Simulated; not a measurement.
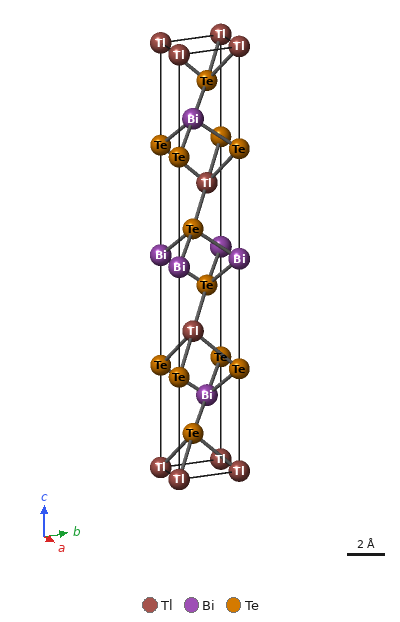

*The input geometry (ball-and-stick view of the cell 3 times as large as that of the calculation, set on its symmetry axes, seen slightly off an axis). An atom can appear more than once, as a periodic image.*

Near neighbours in the periodic cell (some may lie outside the picture): Tl has 6 Te at 3.43 Å; Bi has 6 Te at 3.17 Å; Te has 3 Bi at 3.17 Å and 3 Tl at 3.43 Å.

**Band-structure calculation of TlBiTe2 (part 1 of 2)**

- system: TlBiTe2 (R-3m, 4 atoms in the cell)
- method: DFT, HSE06, plane waves, PAW, no spin polarisation (unnamed code)

The structure derives from an entry of the Crystallography Open Database. The geometry comes from this level: r2SCAN (a point of a series of strains). Figures and captions count atoms from 1; the log counts them from 0 in places.

**Input file**
```yaml
crystal:
  lattice:
    - [2.2773868047, 1.3148498847, 7.9388563232]
    - [-2.2773868047, 1.3148498847, 7.9388563232]
    - [0.0, -2.6296997694, 7.9388563232]
  atoms:
    - { symbol: Tl, position: [0.0, 0.0, 0.0] }
    - { symbol: Bi, position: [0.5, 0.5, 0.5] }
    - { symbol: Te, position: [0.7591329973, 0.7591329973, 0.7591329973] }
    - { symbol: Te, position: [0.2408670027, 0.2408670027, 0.2408670027] }
kpoints:
  mp_grid: { grid: [4, 4, 4] }
  band_path:
    path:
      - [0.0, 0.0, 0.0]
      - [0.5, 0.5, 0.5]
      - [0.8150462181, 0.1849537819, 0.5]
      - [0.5, -0.1849537819, 0.1849537819]
      - [0.5, 0.0, 0.0]
      - [0.342476891, -0.342476891, 0.0]
      - [0.657523109, 0.0, 0.342476891]
      - [0.5, 0.0, 0.5]
      - [0.335938, 0.335938, 0.460938]
    npoints: 1
hamiltonian:
  xc: hse06
scf:
  occupations: { method: fixed }
  n_extra_bands: 5
output:
  forces: true
  stress: true
  eigenvalues: true
  write_density: true
  write_potential: true
  elf: true
  volumetric_format: npy
```

Machine: 4 threads of AMD EPYC (Zen 3), 32 GiB of memory available, shared host.

Launched with:
```bash
dft run input.yaml --threads 4 --pin off --max-ram 4608MiB --backend cpu --events-out ev --progress --plain --runs-dir out
```

**The program's output**
```
Warning: output.stress: scf.convergence.dr2_threshold = 1e-7 eV (the SCF's general default) is looser than the 4e-10 eV advised for a printed stress (1e-10 eV for each atom of the cell: 4). What an SCF threshold leaves in a stress goes as its square root, and in the free energy as the threshold itself, and one threshold admits the most on a small cell: of the crystals measured, under no hybrid functional and no lock of the moments, on runs that ended without the residual-converged pass, on stresses that held no estimate of that error, the worst erred by over 100 MPa in a component at 1e-7 eV an atom and by under 5 at 1e-10. Set scf.convergence.dr2_threshold to 4e-10 eV or tighter. The threshold is an SCF's pass mark: one that does not reach it within its budget of iterations ends unconverged, or closes short of it on a stop that the run arms, and scf.convergence.dr2_threshold's page says what that costs each kind of run
Warning: output.stress: scf.exx.energy_threshold = 1e-6 eV is looser than the 4e-8 eV advised for a stress under a hybrid functional (1e-8 eV for each atom of the cell: 4). Every SCF of the exchange loop can meet its threshold on dr2 while the loop round them stops early: no threshold on dr2 bounds what that leaves in the stress. Set scf.exx.energy_threshold to 4e-8 eV or tighter. The threshold is the loop's pass mark: a loop that does not reach it within its budget of cycles ends unconverged, and scf.exx.energy_threshold's page has the law
basis.fft_grid_basis auto: the FFT boxes are laid along the combinations [[1, -1, 0], [0, 1, 0], [0, -1, 1]] of the cell's own vectors, 4.555, 8.363 and 4.555 Å long. The dense box has 32×60×32 points. Along the cell's own vectors, as sized, it would have 60×60×60, 3.52 times as many. Of the 12 symmetry operations that the crystal satisfies within crystal.symmetry.tolerance (time reversal apart; of a slab, those that keep its plane) the dense box along the cell's own vectors carries 12, and the one as laid loses 8 of those. basis.fft_grid_basis: typed keeps the cell's own vectors: state it where this run's energies or levels are differenced outside the engine with another run's, or held beside a run that keeps those vectors. Those combinations have planes normal to reciprocal vector 3, as the cell's own vectors have. Each planar average written beside output.write_density, output.write_potential has a row for each plane of the box: 32. The volumetric files lie along those combinations, not along the cell's own vectors: a cube or XSF file states them, and fields.json those of NumPy files.
scf.n_extra_bands = 5 over 30 filled bands (N_el = 60.0): the run solves 35 bands
Engine: dft, x86_64-unknown-linux-gnu
Pseudopotentials: kind: paw
Pseudopotential: Tl, paw, valence charge 13, recommended cutoff 420 eV (normal), Tl.paw
Pseudopotential: Bi, paw, valence charge 15, recommended cutoff 420 eV (normal), Bi.paw
Pseudopotential: Te, paw, valence charge 16, recommended cutoff 420 eV (normal), Te.paw
Functional definition: HSE06
  parameter a = 0.25
  parameter omega = 0.11/bohr
  exchange = pbe_x - a*pbe_x_sr(omega) + a*exact_x_sr(omega)
  correlation = pbe_c
davidson cushion auto → on  (no smearing: the cushion is to keep the highest requested band from converging to the state above it; pin scf.eigensolver.cushion to override)
Crystal: 4 atoms, lattice volume = 142.634 Å³
Basis set: ecut = 420 eV, 2799 PW (Γ), FFT grids on a1−a2, a2, −a2+a3, exchange–correlation on 64×120×64 points (8 copies of the dense FFT grid, shifted against one another)
Bands: 35, of which v1, the nominal top of the filled ones, is band 30 counted from 1 (29 counted from 0)
Symmetry: 12 space group operations
Space group: R-3m (ITA 166), of the structure as read, at distance tolerance 5.2e-5 Å
k-points: 13 of 64
Non-local potential: Tl, projectors of the file, l = 0: 2, l = 1: 2, l = 2: 2, l = 3: 1
Non-local potential: Bi, projectors of the file, l = 0: 2, l = 1: 2, l = 2: 2, l = 3: 2
Non-local potential: Te, projectors of the file, l = 0: 2, l = 1: 2, l = 2: 2, l = 3: 2
PAW form: soft (Blöchl's): semilocal exchange-correlation on the pseudo side does not see the compensation charge
PAW frozen core: Tl, regenerated for the run's functional, and the local potential with it (the file was generated under x = pbe(κ = 0.804, μ = 0.2195149727645171), c = pbe(β = 0.06672455060314922))
PAW frozen core: Bi, regenerated for the run's functional, and the local potential with it (the file was generated under x = pbe(κ = 0.804, μ = 0.2195149727645171), c = pbe(β = 0.06672455060314922))
PAW frozen core: Te, regenerated for the run's functional, and the local potential with it (the file was generated under x = pbe(κ = 0.804, μ = 0.2195149727645171), c = pbe(β = 0.06672455060314922))
PAW one-centre angular grid: Tl, 590 points (default); XC on 64 Gauss nodes
PAW one-centre angular grid: Bi, 590 points (default); XC on 64 Gauss nodes
PAW one-centre angular grid: Te, 590 points (default); XC on 64 Gauss nodes
Initial density: superposition of atomic densities (neutral atoms: chi_scale 0, normalization atom), corrected by the library's trained network
Initial wavefunctions: pseudopotential atomic-orbital guess
Functional: x = pbe(κ = 0.804, μ = 0.2195149727645171), c = pbe(β = 0.06672455060314922), warm-up for x = pbe(κ = 0.804, μ = 0.2195149727645171) + 0.25 (exact − pbe) at short range (hse, ω = 0.20786987370883472 Å⁻¹), c = pbe(β = 0.06672455060314922); HSE06 as pw.x's `hse` composes it (authors' and Libxc's form: `xc: wpbeh`)
SCF iter   1: F=—  HF=-37801.875988 eV  |F-HF|=—  |Δ(HF+E_count)|=         —  Δρ=9.10e-4  dr2=2.66e-3  ethr=1.77e-3  ⟨swp⟩=8.1  Hψ=1855  notcnv=0
preconditioner: auto → none  [insulator: Δε(μ)=0.429 eV  Ē_g=9.727 eV  n_scr=28 (ndim 8)  ℏωp=17.0 eV  f_vac=0.032]
SCF iter   2: F=—  HF=-37801.878141 eV  |F-HF|=—  |Δ(HF+E_count)|=   2.15e-3  Δρ=4.71e-4  dr2=1.28e-3  ethr=4.43e-6  ⟨swp⟩=5.5  Hψ=1728  notcnv=0  defer=4
SCF iter   3: F=—  HF=-37801.877997 eV  |F-HF|=—  |Δ(HF+E_count)|=   1.44e-4  Δρ=2.53e-4  dr2=2.72e-4  ethr=2.13e-6  ⟨swp⟩=3.8  Hψ=1147  notcnv=0  defer=1
iter 4 solved again at ethr=3.38e-8 eV; its pass at ethr=4.53e-7 eV (dr2=2.03e-5 eV) is discarded
SCF iter   4: F=—  HF=-37801.878028 eV  |F-HF|=—  |Δ(HF+E_count)|=   3.12e-5  Δρ=1.46e-4  dr2=2.07e-5  ethr=3.38e-8  ⟨swp⟩=3.0  Hψ=2120  notcnv=0
SCF iter   5: F=-37801.878081 eV  HF=-37801.878076 eV  |F-HF|=4.48e-6  |Δ(HF+E_count)|=   4.83e-5  Δρ=4.15e-5  dr2=1.49e-6  ethr=3.38e-8  ⟨swp⟩=3.3  Hψ=1203  notcnv=0
SCF 1 stopped early in 5 iterations: F = -37801.878081 eV  dr2 = 1.49e-6
  greatest PAW one-centre occupation: 0.998 electrons in one spin orbital (limit 2), on the Te atom at site 3 (counted from 0), in its partial waves of l = 2
Initial density: handed on by an earlier stage of this run
Initial wavefunctions: those handed on with the density
Functional: x = pbe(κ = 0.804, μ = 0.2195149727645171) + 0.25 (exact − pbe) at short range (hse, ω = 0.20786987370883472 Å⁻¹), c = pbe(β = 0.06672455060314922); HSE06 as pw.x's `hse` composes it (authors' and Libxc's form: `xc: wpbeh`)
Exchange kernel: α = 0.2500, screened, ω = 0.2079 Å⁻¹, Wigner–Seitz truncation, v(0) = 1043.1150 eV·Å³, q-mesh 4×4×4, nearest image of the exchange supercell L = 18.22 Å, pair-density grid 27×54×27, without the augmentation charges, whose exchange is taken in its separable form by FFT convolution over the k-point mesh (the finest that the files' search goes to), smooth part of the exact exchange by density-matrix convolution
Frozen-core exchange: fock
SCF iter   1: F=—  HF=-37817.957853 eV  |F-HF|=—  |Δ(HF+E_count)|=         —  Δρ=4.42e-3  dr2=3.17e-2  ethr=2.49e-8  ⟨swp⟩=10.8  Hψ=3041  notcnv=0
preconditioner: auto → none  [insulator: Δε(μ)=0.763 eV  Ē_g=11.114 eV  n_scr=28 (ndim 8)  ℏωp=17.0 eV  f_vac=0.032]
SCF iter   2: F=—  HF=-37817.950820 eV  |F-HF|=—  |Δ(HF+E_count)|=   7.03e-3  Δρ=1.64e-3  dr2=1.27e-2  ethr=2.49e-8  ⟨swp⟩=7.3  Hψ=2512  notcnv=0
SCF iter   3: F=—  HF=-37817.949708 eV  |F-HF|=—  |Δ(HF+E_count)|=   1.11e-3  Δρ=1.05e-3  dr2=6.57e-3  ethr=2.49e-8  ⟨swp⟩=7.4  Hψ=2331  notcnv=0
SCF iter   4: F=—  HF=-37817.959761 eV  |F-HF|=—  |Δ(HF+E_count)|=   1.01e-2  Δρ=9.81e-4  dr2=1.89e-3  ethr=2.49e-8  ⟨swp⟩=7.2  Hψ=2199  notcnv=0  defer=4
SCF iter   5: F=—  HF=-37817.959338 eV  |F-HF|=—  |Δ(HF+E_count)|=   4.22e-4  Δρ=2.91e-4  dr2=1.39e-4  ethr=2.49e-8  ⟨swp⟩=5.0  Hψ=1897  notcnv=0
SCF iter   6: F=—  HF=-37817.959638 eV  |F-HF|=—  |Δ(HF+E_count)|=   2.99e-4  Δρ=1.16e-4  dr2=7.94e-5  ethr=2.49e-8  ⟨swp⟩=5.0  Hψ=1676  notcnv=0
SCF iter   7: F=-37817.959620 eV  HF=-37817.959620 eV  |F-HF|=2.19e-7  |Δ(HF+E_count)|=   1.77e-5  Δρ=1.81e-5  dr2=1.17e-6  ethr=2.49e-8  ⟨swp⟩=4.1  Hψ=1234  notcnv=0
SCF 2 stopped early in 7 iterations: F = -37817.959620 eV  dr2 = 1.17e-6
  Residual-converged pass: ⟨swp⟩=4.6  Hψ=1646  notcnv=0  max |occ|·‖R‖ = 6.4e-6 eV (tolerance 6.7e-6 eV)  dr2=1.18e-6  dr2_onsite=5.42e-8  max |Δocc| = 0.0e0
hybrid outer 1: dexx = +1.233e-2 eV, tail = 1.11e-4 eV
Exchange kernel: α = 0.2500, screened, ω = 0.2079 Å⁻¹, Wigner–Seitz truncation, v(0) = 1043.1150 eV·Å³, q-mesh 4×4×4, nearest image of the exchange supercell L = 18.22 Å, pair-density grid 27×54×27, without the augmentation charges, whose exchange is taken in its separable form by FFT convolution over the k-point mesh (the finest that the files' search goes to), smooth part of the exact exchange by density-matrix convolution
Frozen-core exchange: fock
SCF iter   1: F=—  HF=-37817.959370 eV  |F-HF|=—  |Δ(HF+E_count)|=         —  Δρ=3.65e-5  dr2=2.67e-6  ethr=9.26e-7  ⟨swp⟩=2.4  Hψ=1006  notcnv=0
preconditioner: auto → none  [insulator: Δε(μ)=0.758 eV  Ē_g=11.075 eV  n_scr=28 (ndim 8)  ℏωp=17.0 eV  f_vac=0.032]
SCF iter   2: F=—  HF=-37817.959370 eV  |F-HF|=—  |Δ(HF+E_count)|=   8.41e-8  Δρ=1.32e-5  dr2=2.13e-7  ethr=4.27e-9  ⟨swp⟩=4.3  Hψ=1573  notcnv=0
SCF iter   3: F=—  HF=-37817.959370 eV  |F-HF|=—  |Δ(HF+E_count)|=   5.61e-7  Δρ=5.69e-6  dr2=4.65e-8  ethr=2.11e-10  ⟨swp⟩=4.9  Hψ=1432  notcnv=0  defer=2
SCF iter   4: F=—  HF=-37817.959370 eV  |F-HF|=—  |Δ(HF+E_count)|=   9.57e-9  Δρ=1.38e-6  dr2=1.86e-9  ethr=6.77e-11  ⟨swp⟩=3.0  Hψ=1107  notcnv=0
SCF iter   5: F=-37817.959370 eV  HF=-37817.959370 eV  |F-HF|=2.76e-10  |Δ(HF+E_count)|=   5.93e-9  Δρ=5.22e-7  dr2=5.32e-10  ethr=1.79e-12  ⟨swp⟩=5.9  Hψ=1728  notcnv=0  defer=3
SCF 3 converged in 5 iterations: F = -37817.959370 eV  dr2 = 5.32e-10
  Residual-converged pass: ⟨swp⟩=3.0  Hψ=992  notcnv=0  max |occ|·‖R‖ = 6.2e-7 eV (tolerance 6.3e-7 eV)  dr2=5.34e-10  dr2_onsite=2.06e-11  max |Δocc| = 0.0e0
```

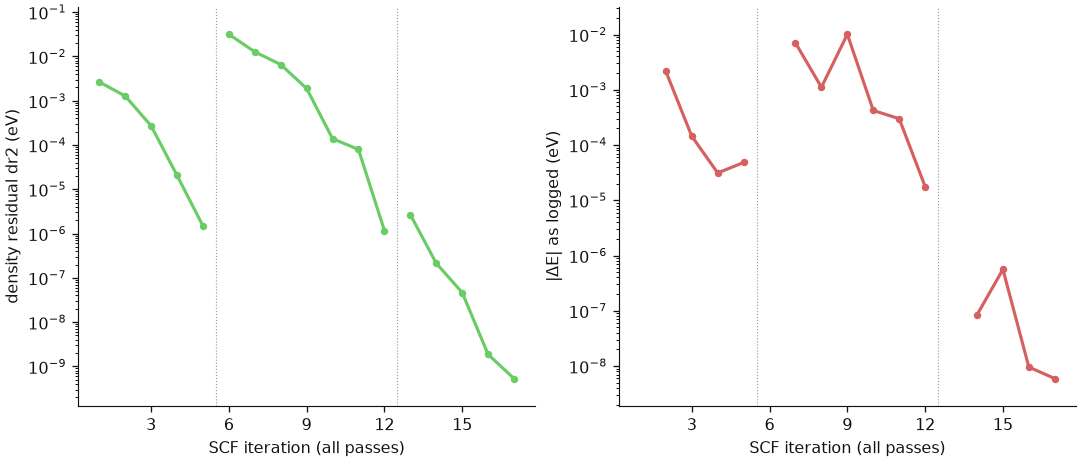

*Convergence of the self-consistent field: density residual dr2 and size of the energy change against the SCF iteration. The run starts with a semilocal functional; after that each stretch between dotted lines is one SCF of the hybrid functional between two exact rebuilds of the exchange operator by the outer loop. Early passes are stopped at a loose threshold.*

The passes take 5, 7 and 5 iterations.

```
hybrid outer 2: dexx = +6.493e-7 eV, tail = 1.15e-8 eV, Δε = 2.09e-3 eV (about 4.52e-5 eV left of the loop's levels), ΔF = 1.99e-3 eV/Å (tail 4.19e-4)
NSCF: frozen V_eff on 9 k-points
hybrid SCF converged: 2 outer / 12 inner (+5 warm-up), last move |dexx| = 6.49e-7 eV, tail = 1.15e-8 eV
Stability not checked: this state was not tested for a lower state beside it, because the functional holds exact exchange (a hybrid, or Hartree-Fock), whose exchange loop this test does not read (fock_operator; see scf.lower_state_search)
Free energy (F): -37817.959370 eV
Frozen-core exchange: fock
Harris-Foulkes:  -37817.959370 eV  (|F-HF|=2.76e-10)
Internal energy: -37817.959370 eV  (E = F + TS)
E sigma→0 (E₀):  -37817.959370 eV
Fermi energy:    7.749242 eV
--- Per-component energies (eV) ---
  E_band       = -795.850586
  E_kinetic    = 992.584972
  E_local      = -5340.546712  (includes V_loc(G=0)·N_el)
  E_nonlocal   = 256.869151
  E_hartree    = 2612.195171
  E_xc         = -505.663112
  E_vxc        = -396.067030  (∫ρ·V_xc dr)
  E_exx        = -152.860134  (= α·E_x^exact, valence–valence)
  E_paw        = -30141.099213  (= ΣΔE_a)
  E_vpaw       = -1227.360636  (= ΣTr[D̂ρ^β])
  E_aug_tail   = -0.000783  (compensation charges beyond the density's cutoff)
  E_ewald      = -5539.732673
  E_core_change = 0.293962  (= ΣΔE_core)
  E_smearing   = -0.000000  (= −TS)
  E_closure    = -0.000000  (closes the sum)
  Σ components = -37817.959370   (vs F -37817.959370, Δ=0.00e0)
--- Forces (eV/Å), atoms counted from 1 ---
  atom   1  Tl     0.00000000     0.00000000    -0.00000000
  atom   2  Bi    -0.00000000     0.00000000    -0.00000000
  atom   3  Te     0.00000000    -0.00000000     0.12396627
  atom   4  Te     0.00000000     0.00000000    -0.12396627
  max |Σ_I F_I| component: 2.78e-17 eV/Å
--- Stress (GPa, compression-positive) ---
       -0.483416       0.000000       0.000000
        0.000000      -0.483416       0.000000
        0.000000       0.000000      -0.526779
  P = ⅓ Tr σ = -0.4979 GPa (-4.979 kbar)
--- Band table (eV; the first three rows and the last of 13) ---
```

Timing: the HSE06 single point behind this (4 atoms in its input) needed 2.6 min (wall time) on 4 threads of AMD EPYC 7R43 (Zen 3). The machine was shared with other jobs. The unnamed code was a development build.
